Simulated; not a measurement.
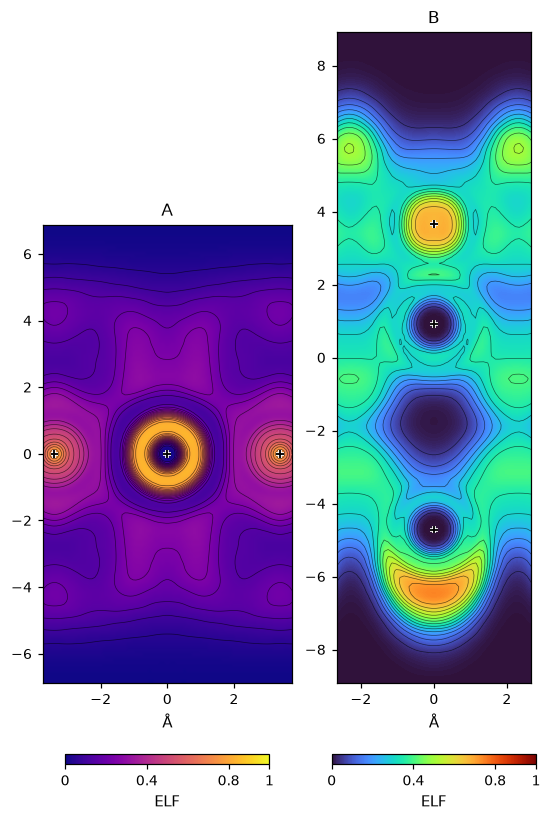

The electron localisation function of 2 systems, each on a plane through atoms (crosses mark nuclei in the plane).

The calculation used an electronic-structure code, DFT PBE, scalar-relativistic, plane waves, PAW.

System 1: LaHg (slab), the (11̄0) plane of the calculation cell, a cut from vacuum to vacuum. Built by placing these elements on a known structure type; computed without spin polarisation.

```cif
data_structure
_symmetry_space_group_name_H-M 'P 1'
_symmetry_Int_Tables_number 1
_cell_length_a 3.9148
_cell_length_b 5.5364
_cell_length_c 22.5364
_cell_angle_alpha 90.000
_cell_angle_beta 90.000
_cell_angle_gamma 90.000
_cell_volume 488.45
loop_
_atom_site_label
_atom_site_type_symbol
_atom_site_fract_x
_atom_site_fract_y
_atom_site_fract_z
_atom_site_occupancy
La1 La 0.00000 0.50000 0.37717 1
Hg1 Hg 0.50000 0.00000 0.37717 1
La2 La 0.00000 0.00000 0.49589 1
Hg2 Hg 0.50000 0.50000 0.49567 1
La3 La 0.00000 0.50000 0.61452 1
Hg3 Hg 0.50000 0.00000 0.61453 1
```

System 2: Sn2Pt (slab), the (100) plane of the calculation cell, a cut from vacuum to vacuum. 

Q: Which map belongs to which system?

A: Panel A is system 1, LaHg: the plane holds La and Hg. La–Hg (3.39 Å): the ELF is about 0.15 at the midpoint; no localised pair shows between them. Panel B is system 2, Sn2Pt: the plane holds Sn and Pt. Sn–Pt (2.73 Å): the ELF is about 0.40 at the midpoint.

Of two timed runs behind this (PBE relaxation; inputs of 6 to 9 atoms), the shorter took 2 min of wall time and the longer 2.8 min, on 4 threads of Intel Xeon at 2.5 GHz (Skylake/Cascade Lake). Launch command: `dft run input.yaml --threads 4 --pin off --max-ram 10240MiB --backend cpu --events-out ev --progress --plain --runs-dir out`. The hosts were shared with other jobs. The program was a development build.
